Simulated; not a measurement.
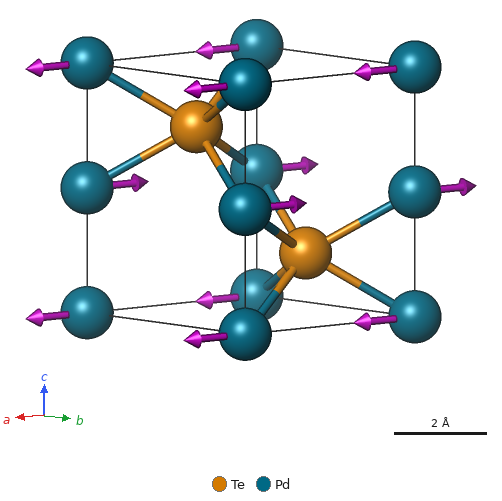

The lowest optical mode of crystalline TePd, space group P6₃/mmc (No. 194), at the zone centre. The purple arrows are the displacements of the atoms (eigenvector over the root of the mass), of arbitrary overall length and sign. A ball-and-stick model of the cell of the calculation, seen from a free direction.

These are results of an electronic-structure code, DFT LDA, scalar-relativistic, plane waves, PAW, not measurements. Settings: plane-wave cutoff 420 eV; k-point mesh 12 × 12 × 8; occupations fermi dirac; smearing width 0.15 eV; no spin polarisation.

The frequencies depend somewhat on the k-mesh and the smearing.

**Is this crystal at a minimum with respect to the drawn distortion?**

Yes: this softest mode has a real frequency, and so have all others here. That speaks for this wave vector alone: the rest of the zone isn't judged here. This is the E₂u mode (doubly degenerate; one member of the set is drawn) at 80 cm⁻¹, the lowest optical level, silent by symmetry (neither infrared- nor Raman-active). The Te atoms stay at rest; atoms of one kind move against one another, with no net shift of their sublattice.

Run time: the LDA phonon run behind this needed 19 min of wall time on one thread of Arm Neoverse V1, with a peak memory of 2.4 GiB. Launch command: `dft run input.yaml --threads 1 --pin off --max-ram 3072MiB --backend cpu --events-out ev --progress --plain --runs-dir out`. The host was shared, so the time is rough. The program was a development build.
